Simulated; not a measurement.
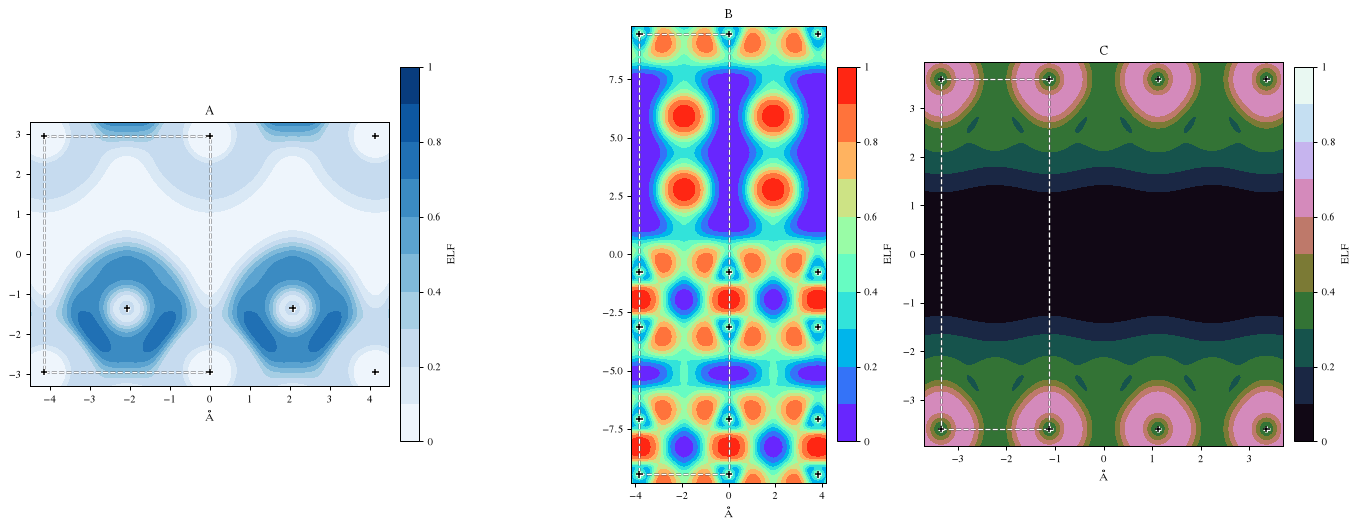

The electron localisation function of 3 systems, each on a plane through atoms (crosses mark nuclei in the plane).

Computed with DFT PBEsol, scalar-relativistic, plane waves, PAW.

System 1: Si, the (010) plane of the conventional cell. Space group P-6m2; a generated structure, not necessarily the stable one.

```
CELL_PARAMETERS angstrom
3.82989 0.00000 0.00000
-1.91495 3.31679 0.00000
0.00000 0.00000 18.91940
ATOMIC_POSITIONS crystal
Si 0.00000 0.00000 0.93737
Si 0.00000 0.00000 0.06263
Si 0.33333 0.66667 0.10441
Si 0.33333 0.66667 0.22852
Si 0.66667 0.33333 0.27032
Si 0.66667 0.33333 0.39547
Si 0.33333 0.66667 0.43749
Si 0.33333 0.66667 0.56251
Si 0.66667 0.33333 0.60453
Si 0.66667 0.33333 0.72968
Si 0.33333 0.66667 0.77148
Si 0.33333 0.66667 0.89559
```

System 2: InGaAs$_{2}$, the (010) plane of the conventional cell. Space group P-4m2; a cell that goes back to a database of computed crystals (as listed there, or changed since), not necessarily the ambient phase.

System 3: Ir, the (100) plane of the conventional cell. Space group Pmma; a cell that goes back to a database of computed crystals (as listed there, or changed since), not necessarily the ambient phase; spin-polarised.

```
CELL_PARAMETERS angstrom
12.23846 0.00000 0.00000
0.00000 2.23343 0.00000
0.00000 0.00000 7.19300
ATOMIC_POSITIONS crystal
Ir 0.25000 0.00000 0.16399
Ir 0.75000 0.00000 0.83601
```

Which map belongs to which system?

Answer. Panel A is system 2, InGaAs$_{2}$: the plane holds In and As. In–As (2.61 Å): the ELF peaks at about 0.75 between the atoms. Panel B is system 1, Si: the plane holds Si. Si–Si (2.37 Å): the ELF peaks at about 0.95 between the atoms, as expected for localised, covalent bonding. Panel C is system 3, Ir: the plane holds Ir. Ir–Ir (2.23 Å): the ELF is about 0.30 at the midpoint.

Wall time of the runs: PBEsol cell relaxation (2 runs, 4 to 12 atoms), 3.7 to 5.1 min each; PBEsol single point (2 atoms), 5.1 min. They ran on one thread of Arm Neoverse V1 or Intel Xeon at 2.5 GHz (Skylake/Cascade Lake). Launch command: `dft run input.yaml --threads 1 --pin off --max-ram 2560MiB --backend cpu --events-out ev --progress --plain --runs-dir out`. The times give a sense of scale, and aren't a controlled comparison. The hosts were shared, so the times are rough. The program was a development build.
